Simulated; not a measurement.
## Single-point calculation of SbSi₁₅O₃₂ (charge +1) (part 1 of 2)

System: SbSi₁₅O₃₂ (defect cell, 48 atoms in the cell, total charge +1).
Method: DFT PBE, scalar-relativistic, plane waves, PAW, spin-polarised.

The structure derives from an entry of the Crystallography Open Database.

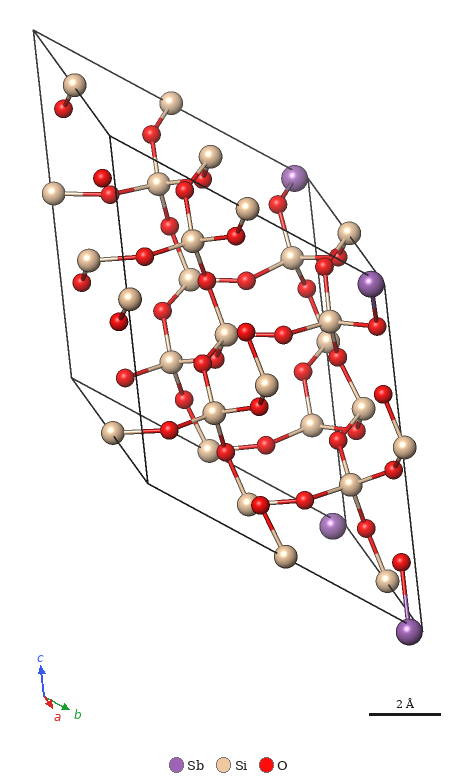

Fig. 1: The structure as given in the input (ball-and-stick view of the cell of the calculation, seen slightly off an axis). An atom can appear more than once, as a periodic image. Near neighbours in the periodic cell (some may lie outside the picture): Sb has 4 O at 1.94 to 2.02 Å; Si has 4 O at 1.61 to 1.64 Å; O has 2 Si at 1.61 to 1.64 Å; O has 1 Sb at 1.94 to 2.02 Å and 1 Si at 1.63 to 1.64 Å.

The input:
```yaml
crystal:
  lattice:
    - [9.4962, 0.0, 0.0]
    - [0.0, 9.4962, 0.0]
    - [-4.7481, -4.7481, 7.488]
  atoms:
    - { symbol: Sb, position: [-0.0298055378, -0.0441617439, -0.0284199641], spin: 0.09 }
    - { symbol: Si, position: [0.0087914287, 0.0070002218, 0.5355878739] }
    - { symbol: Si, position: [0.4754620667, -0.001795675, 0.4810524953] }
    - { symbol: Si, position: [0.523982437, 0.0052131393, 0.0031338178] }
    - { symbol: Si, position: [0.0105857319, 0.4994826611, 0.4983903646] }
    - { symbol: Si, position: [-0.0090006296, 0.5047096922, 0.0021892998] }
    - { symbol: Si, position: [0.5065509465, 0.5051332889, 0.0050529887] }
    - { symbol: Si, position: [0.4937376612, 0.494532953, 0.4847927302] }
    - { symbol: Si, position: [0.1178680753, 0.3633666564, 0.2356406221] }
    - { symbol: Si, position: [0.1327196799, 0.3862624881, 0.7621563322] }
    - { symbol: Si, position: [0.6155863827, 0.3734400607, 0.7393065425] }
    - { symbol: Si, position: [0.6366019045, 0.3780993298, 0.2533323714] }
    - { symbol: Si, position: [0.1534733246, 0.8665763535, 0.7605529689] }
    - { symbol: Si, position: [0.1083876872, 0.8837294452, 0.2727388761] }
    - { symbol: Si, position: [0.6315790082, 0.8773409629, 0.2583718119] }
    - { symbol: Si, position: [0.6041303093, 0.8731025636, 0.7174875612] }
    - { symbol: O, position: [0.305399495, 0.4877669569, 0.3536747992] }
    - { symbol: O, position: [0.3201874963, 0.5117886895, 0.8860662963] }
    - { symbol: O, position: [0.804548693, 0.4950533945, 0.8629859719] }
    - { symbol: O, position: [0.8228348776, 0.5078454249, 0.3834818951] }
    - { symbol: O, position: [0.3347959051, 0.999323162, 0.8749592938] }
    - { symbol: O, position: [0.2896373788, 1.0076005323, 0.3651554946] }
    - { symbol: O, position: [0.8191576021, 1.0020655878, 0.4109078119] }
    - { symbol: O, position: [0.7810119601, 1.0088452074, 0.8150916962], spin: 0.17 }
    - { symbol: O, position: [0.1220867998, 0.1771292897, 0.112301289], spin: 0.2 }
    - { symbol: O, position: [0.1312468749, 0.1941454973, 0.6493702251] }
    - { symbol: O, position: [0.6071325431, 0.182866263, 0.6110376336] }
    - { symbol: O, position: [0.6454288351, 0.1946116346, 0.1284662955] }
    - { symbol: O, position: [0.142558611, 0.6826805136, 0.6132639337] }
    - { symbol: O, position: [0.1025276666, 0.6984116913, 0.135113341] }
    - { symbol: O, position: [0.6373926219, 0.6910289257, 0.1362285583] }
    - { symbol: O, position: [0.6110507493, 0.6853182156, 0.6009383905] }
    - { symbol: O, position: [0.0618110642, 0.3651107194, 0.3663162703] }
    - { symbol: O, position: [0.069897939, 0.3955703643, 0.8894670281] }
    - { symbol: O, position: [0.5584914749, 0.3778213943, 0.8697139427] }
    - { symbol: O, position: [0.5677988786, 0.3711589423, 0.3717662762] }
    - { symbol: O, position: [0.1175934825, 0.843317034, 0.8935182371], spin: 0.13 }
    - { symbol: O, position: [0.0752242699, 0.8798683172, 0.4153253123] }
    - { symbol: O, position: [0.5353325578, 0.8710416063, 0.3539989219] }
    - { symbol: O, position: [0.5811028783, 0.8804707441, 0.8712474909] }
    - { symbol: O, position: [-0.0120837057, 0.4296018833, 0.1167148063] }
    - { symbol: O, position: [0.0115081161, 0.4414891212, 0.6272706086] }
    - { symbol: O, position: [0.4948946152, 0.4408091899, 0.6168725823] }
    - { symbol: O, position: [0.5082300666, 0.4380151218, 0.1272389158] }
    - { symbol: O, position: [0.0161561248, 0.944612098, 0.6640191375] }
    - { symbol: O, position: [-0.0322108123, 0.9559651378, 0.1709313641], spin: 0.16 }
    - { symbol: O, position: [0.5282506792, 0.9443343166, 0.1298266489] }
    - { symbol: O, position: [0.460347681, 0.9242425697, 0.5929441869] }
magnetization:
  spin_polarized: true
total_charge: 1
basis:
  ecutwfc: 420
  fft_grid_basis: typed
kpoints:
  mp_grid: { grid: [2, 2, 2] }
hamiltonian:
  xc: pbe
  pseudopotentials: { kind: paw }
scf:
  occupations: { method: gaussian, width: 0.05 }
output:
  forces: true
  stress: false
  eigenvalues: true
  bader: true
  write_density: true
  volumetric_format: npy
  populations: true
```

Hardware: 4 threads of Arm Neoverse V1, 24 GiB of memory available, shared host.

Command:
```bash
dft run input.yaml --threads 4 --pin off --max-ram 10240MiB --backend cpu --events-out ev --progress --plain --runs-dir out
```

Log:
```
Engine: dft, aarch64-unknown-linux-gnu
Pseudopotentials: kind: paw
Pseudopotential: Sb, paw, valence charge 15, recommended cutoff 420 eV (normal), Sb.paw
Pseudopotential: Si, paw, valence charge 4, recommended cutoff 420 eV (normal), Si.paw
Pseudopotential: O, paw, valence charge 6, recommended cutoff 420 eV (normal), O.paw
Functional definition: PBE
  parameter kappa = 0.804
  parameter beta = 0.06672455060314922
  exchange = pbe_x(kappa = kappa, mu = beta*pi^2/3)
  correlation = pbe_c(beta = beta)
Crystal: 48 atoms, lattice volume = 675.251 Å³
Basis set: ecut = 420 eV, 13185 PW (Γ), exchange–correlation on 128×128×144 points (8 copies of the dense FFT grid, shifted against one another)
Bands: 182, of which v1, the nominal top of the filled ones, is band 133 counted from 1 (132 counted from 0)
Symmetry: 1 space group operations
Space group: P1 (ITA 1), of the structure as read, at distance tolerance 8.8e-5 Å
Magnetic group: BNS 1.1 (UNI 1), of the structure as read, at distance tolerance 8.8e-5 Å
k-points: 8
Non-local potential: Sb, projectors of the file, l = 0: 2, l = 1: 2, l = 2: 2, l = 3: 2
Non-local potential: Si, projectors of the file, l = 0: 2, l = 1: 2, l = 2: 2
Non-local potential: O, projectors of the file, l = 0: 2, l = 1: 2, l = 2: 1
PAW form: soft (Blöchl's): semilocal exchange-correlation on the pseudo side does not see the compensation charge
PAW one-centre angular grid: Sb, 590 points (default); XC on 64 Gauss nodes
PAW one-centre angular grid: Si, 110 points (default); XC on 64 Gauss nodes
PAW one-centre angular grid: O, 110 points (default); XC on 64 Gauss nodes
Initial density: superposition of atomic densities (chi_scale 0.1, normalization cell, long waves kept (reshape's long-wave potential 0.33 eV rms))
Starting moments: Σ|m| = 0.75 μB on 5 of 48 sites
Initial wavefunctions: pseudopotential atomic-orbital guess
Functional: x = pbe(κ = 0.804, μ = 0.2195149727645171), c = pbe(β = 0.06672455060314922)
SCF iter   1: F=—  HF=-34257.878946 eV  |F-HF|=—  |Δ(HF+E_count)|=         —  Δρ=6.31e-2 (↑6.14e-2 ↓6.31e-2)  dr2=9.45e1  dr2_m=8.40e-2  M=0.000 μB ∫|m|=0.136 μB  β_m=0.30  ethr=3.10e-3  ⟨swp⟩=6.0  Hψ=13869  notcnv=0  defer=359
preconditioner: auto → Resta (q_TF=auto, 2.336 Å⁻¹)  ε∞=2.7  [insulator: Δε(μ)=2.286 eV  Ē_g=17.468 eV  σ=0.050 eV  W_gap=1.00  n_scr=144 (ndim 8)  ℏωp=22.9 eV  f_vac=0.093  D(μ)=0.00/eV (n_scr^D=0)  ε∞_Penn≈2.7]
spin=Collinear: Resta preconditioning applied to the charge; magnetization (m = ρ↑ − ρ↓) channel mixes plain (no charge-response kernel on spin).
SCF iter   2: F=—  HF=-34234.737647 eV  |F-HF|=—  |Δ(HF+E_count)|=    2.31e1  Δρ=2.91e-2 (↑2.81e-2 ↓2.91e-2)  dr2=2.00e1  dr2_m=4.41e-2  M=0.000 μB ∫|m|=0.108 μB  β_m=0.30  ethr=3.10e-3  ⟨swp⟩=3.0  Hψ=5515  notcnv=0  defer=704
SCF iter   3: F=—  HF=-34230.290535 eV  |F-HF|=—  |Δ(HF+E_count)|=    4.45e0  Δρ=1.54e-2 (↑1.54e-2 ↓1.54e-2)  dr2=2.87e0  dr2_m=2.37e-2  M=0.000 μB ∫|m|=0.088 μB  β_m=0.30  ethr=3.10e-3  ⟨swp⟩=2.4  Hψ=5428  notcnv=0  defer=706
SCF iter   4: F=—  HF=-34230.156147 eV  |F-HF|=—  |Δ(HF+E_count)|=   1.34e-1  Δρ=2.52e-3 (↑2.52e-3 ↓2.39e-3)  dr2=1.18e-1  dr2_m=1.29e-2  M=0.000 μB ∫|m|=0.068 μB  β_m=0.30  ethr=1.08e-3  ⟨swp⟩=3.0  Hψ=4580  notcnv=0  defer=706
SCF iter   5: F=—  HF=-34230.182807 eV  |F-HF|=—  |Δ(HF+E_count)|=   2.67e-2  Δρ=1.86e-3 (↑1.86e-3 ↓1.59e-3)  dr2=3.31e-2  dr2_m=7.09e-3  M=0.000 μB ∫|m|=0.054 μB  β_m=0.30  ethr=4.44e-5  ⟨swp⟩=2.4  Hψ=3969  notcnv=0  defer=706
SCF iter   6: F=—  HF=-34230.210259 eV  |F-HF|=—  |Δ(HF+E_count)|=   2.75e-2  Δρ=1.04e-3 (↑1.04e-3 ↓9.80e-4)  dr2=6.69e-3  dr2_m=3.97e-3  M=0.000 μB ∫|m|=0.042 μB  β_m=0.30  ethr=1.25e-5  ⟨swp⟩=2.0  Hψ=4412  notcnv=0  defer=706
SCF iter   7: F=—  HF=-34230.220072 eV  |F-HF|=—  |Δ(HF+E_count)|=   9.81e-3  Δρ=6.93e-4 (↑6.05e-4 ↓6.93e-4)  dr2=1.16e-3  dr2_m=2.24e-3  M=0.000 μB ∫|m|=0.033 μB  β_m=0.30  ethr=2.51e-6  ⟨swp⟩=2.1  Hψ=4631  notcnv=0  defer=704
Mixer restart at iter 7: flushing history
spin-set hold released at iteration 7 (site moments contracting): the magnetisation degrees of freedom join the quasi-Newton model from the next iteration; the mixer history was flushed
SCF iter   8: F=—  HF=-34230.220924 eV  |F-HF|=—  |Δ(HF+E_count)|=   8.52e-4  Δρ=5.11e-4 (↑4.58e-4 ↓5.11e-4)  dr2=6.01e-4  dr2_m=1.27e-3  M=0.000 μB ∫|m|=0.027 μB  β_m=0.65  ethr=4.35e-7  ⟨swp⟩=2.0  Hψ=2953  notcnv=0  defer=704
SCF iter   9: F=—  HF=-34230.222420 eV  |F-HF|=—  |Δ(HF+E_count)|=   1.50e-3  Δρ=8.39e-5 (↑8.39e-5 ↓5.54e-5)  dr2=4.57e-5  dr2_m=2.14e-5  M=0.000 μB ∫|m|=0.006 μB  β_m=0.70  ethr=2.26e-7  ⟨swp⟩=2.0  Hψ=4336  notcnv=0  defer=704
SCF iter  10: F=—  HF=-34230.223137 eV  |F-HF|=—  |Δ(HF+E_count)|=   7.17e-4  Δρ=4.08e-5 (↑2.87e-5 ↓4.08e-5)  dr2=2.58e-5  dr2_m=1.21e-6  M=0.000 μB ∫|m|=0.002 μB  β_m=0.61  ethr=1.72e-8  ⟨swp⟩=2.5  Hψ=4665  notcnv=0  defer=704
SCF iter  11: F=—  HF=-34230.223137 eV  |F-HF|=—  |Δ(HF+E_count)|=   1.29e-7  Δρ=1.40e-5 (↑1.40e-5 ↓9.38e-6)  dr2=2.34e-6  dr2_m=3.69e-7  M=0.000 μB ∫|m|=0.001 μB  β_m=0.67  ethr=9.72e-9  ⟨swp⟩=2.2  Hψ=4078  notcnv=0  defer=704
SCF iter  12: F=—  HF=-34230.223138 eV  |F-HF|=—  |Δ(HF+E_count)|=   1.61e-6  Δρ=6.89e-6 (↑5.31e-6 ↓6.89e-6)  dr2=7.60e-7  dr2_m=4.43e-8  M=0.000 μB ∫|m|=0.000 μB  β_m=0.61  ethr=8.79e-10  ⟨swp⟩=2.1  Hψ=4227  notcnv=0  defer=704
SCF iter  13: F=—  HF=-34230.223138 eV  |F-HF|=—  |Δ(HF+E_count)|=   1.75e-7  Δρ=1.34e-6 (↑1.34e-6 ↓1.25e-6)  dr2=2.64e-8  dr2_m=4.64e-9  M=0.000 μB ∫|m|=0.000 μB  β_m=0.65  ethr=3.76e-11  ⟨swp⟩=15.1  Hψ=19727  notcnv=0
SCF iter  14: F=—  HF=-34230.223139 eV  |F-HF|=—  |Δ(HF+E_count)|=   2.24e-8  Δρ=8.23e-7 (↑7.49e-7 ↓8.23e-7)  dr2=9.90e-9  dr2_m=1.47e-9  M=0.000 μB ∫|m|=0.000 μB  β_m=0.65  ethr=9.91e-12  ⟨swp⟩=3.0  Hψ=7016  notcnv=0
SCF iter  15: F=-34230.223139 eV  HF=-34230.223139 eV  |F-HF|=2.55e-10  |Δ(HF+E_count)|=   5.13e-9  Δρ=3.24e-7 (↑2.96e-7 ↓3.24e-7)  dr2=1.48e-9  dr2_m=2.61e-10  M=0.000 μB ∫|m|=0.000 μB  ethr=3.72e-12  ⟨swp⟩=3.0  Hψ=6043  notcnv=0
SCF 1 converged in 15 iterations: F = -34230.223139 eV  dr2 = 1.48e-9
  greatest PAW one-centre occupation: 0.996 electrons in one spin orbital (limit 2), on the Sb atom at site 0 (counted from 0), in its partial waves of l = 2
```

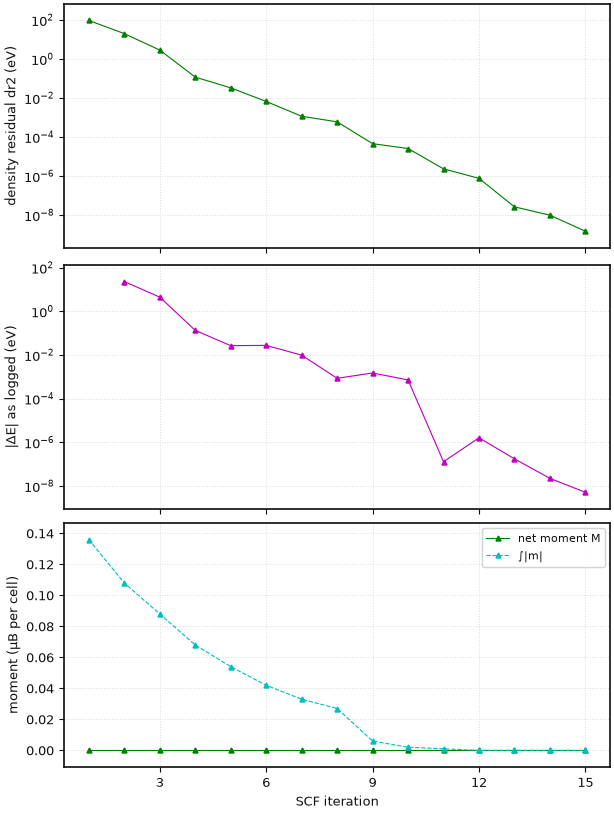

Fig. 2: Convergence of the self-consistent field: density residual dr2, size of the energy change and magnetic moment against the SCF iteration. The residual falls at every step. The net moment stays at 0.0 μB per cell, and ∫|m| falls to zero.

```
WARN: the starting moments were not kept: the SCF closed with an absolute magnetisation of 2.0e-5 μB, where they sum to 0.75 μB in size (5 sites). That is at most 0.1 of that sum. Measured as dr2_m measures the in/out step, that magnetisation stands 7.9e-11 eV from none, at or under the dr2_threshold of 1.0e-7 eV: it is no larger than a step whose dr2_m would equal this threshold. The system may hold no moment; this SCF shows only that its start led to no more than that. To try another start: raise the starting moments (crystal.atoms[].spin, magnetization.per_species, magnetization.initial_magnetization, or on a non-collinear deck that types none of these the spinor_matrix: blocks that start its atoms; where the total moment is fixed, keep their sum and leave initial_magnetization as it is; typed ones take the place of any that the run laid by itself, positive ones on a crystal's lanthanoids without a Hubbard term where scf.initial_density.shell_occupations: [] is typed) or, if the notice of its spin-set hold's release reads "site moments contracting" or "site moments show no strong build", lengthen the hold (scf.mixing.spin_hold: { on: { confirm: 4 } }). Each may lead to a state that holds a moment. A second SCF, from the converged charge density, with the starting moments and any scf.initial_density.shell_occupations laid on it anew, would have followed, and was not run: the deck does not ask for one (magnetization.retry_lost_moments is false, the default). To let it run, set magnetization.retry_lost_moments: true and run the deck again, where that key's refused combinations let it; where memory then withholds it, that run's warning says so.
SCF converged after 15 iterations
Magnetization: 0.0000 μB (133.0000 up, 133.0000 down)
Absolute magnetization: 0.0000 μB (∫|ρ↑−ρ↓|, with the PAW one-centre terms)
Spin contamination: 0.0000 ħ² per cell (⟨S²⟩ above its minimum at these occupations)
Per-site moments (μB) at R_I (Å): [(1.559504668025772e-7, 0.8002953645504975), (5.164360636057502e-10, 0.6689628777038047), (-7.104867178411646e-9, 0.6698193926340493), (7.097328336331625e-9, 0.6659471420871623), (8.124446303060177e-9, 0.6701252309897139), (2.604968576886374e-9, 0.6668555156124876), (1.9121108315763925e-9, 0.6699504380873628), (4.817500881109198e-9, 0.6696069690268756), (1.3546412546457068e-7, 0.6707101033433381), (1.8405031581371525e-9, 0.6673919064992883), (-7.743788198444981e-10, 0.6697149535164972), (2.440203140034993e-9, 0.6702054349241043), (1.0824415423853543e-7, 0.6699497726348681), (3.3596259001456644e-8, 0.669374939014981), (4.984575038847038e-10, 0.6674192635607512), (2.7281968180001716e-8, 0.6688020036296765), (-5.748647261492463e-8, 0.6696069690268756), (-2.911646796104485e-9, 0.670223405866413), (1.8639494543949075e-8, 0.6698732074521216), (-5.491983187685925e-9, 0.6715865837291433), (-8.686308706748298e-8, 0.6699497726348681), (5.1914434798872543e-8, 0.6698193926340493), (1.7199436806702308e-8, 0.6689628777038047), (1.2819847960005606e-6, 0.6771901930481891), (-2.994745452389582e-6, 0.6707101033433381), (-7.326400796056519e-9, 0.6706800175821263), (5.196238007598289e-8, 0.6701962135384159), (-6.73619363977782e-9, 0.6703205530381738), (-9.345455092491071e-8, 0.6736683281797878), (-7.215825796656544e-8, 0.6694482915315116), (-3.591881055086507e-9, 0.672009969549614), (-1.6576384007881224e-7, 0.6724463674763922), (5.012901718565935e-8, 0.6701252309897139), (-1.7419428322428896e-9, 0.6668555156124876), (-2.24424216147021e-9, 0.6697149535164972), (-9.821325491576233e-9, 0.6723782896477808), (-3.662961751537452e-6, 0.6730774728272113), (1.8892581530365167e-7, 0.669374939014981), (-5.788942330884063e-9, 0.6706676538032912), (-1.3494296613776755e-7, 0.6718524671776781), (6.832157860852012e-8, 0.6707289288675837), (-1.2482920334082323e-9, 0.6699586619965009), (1.1255296390216077e-8, 0.6715662254860604), (-1.2032055669284657e-9, 0.6699504380873628), (7.025064965450092e-8, 0.672985550881026), (-1.1427030472857192e-8, 0.6745407171091188), (-5.666151393755271e-9, 0.6659471420871623), (3.176372164230253e-7, 0.6688020036296765)]
Free energy (F): -34230.223139 eV
Harris-Foulkes:  -34230.223139 eV  (|F-HF|=2.55e-10)
Internal energy: -34230.223139 eV  (E = F + TS)
E sigma→0 (E₀):  -34230.223139 eV
Fermi energy:    2.195265 eV
--- Per-component energies (eV) ---
  E_band       = -1552.280458
  E_kinetic    = 6565.841950
  E_local      = -19241.444801  (includes V_loc(G=0)·N_el)
  E_nonlocal   = 2262.757119
  E_hartree    = 7201.609708
  E_xc         = -3338.141998
  E_vxc        = -3825.372726  (∫ρ·V_xc dr)
  E_paw        = -17359.539163  (= ΣΔE_a)
  E_vpaw       = -1717.363961  (= ΣTr[D̂ρ^β])
  E_aug_tail   = 0.082067  (compensation charges beyond the density's cutoff)
  E_ewald      = -10321.388021
  E_smearing   = -0.000000  (= −TS)
  E_closure    = 0.000000  (closes the sum)
  E_deformation_potential = 10.945513  (in the stress; not in F)
  Σ components = -34230.223139   (vs F -34230.223139, Δ=0.00e0)
```

Time and hardware: the run behind this (48 atoms in its input) took 3.6 min on 4 threads of Arm Neoverse V1. The machine was shared, and the program was a development build.
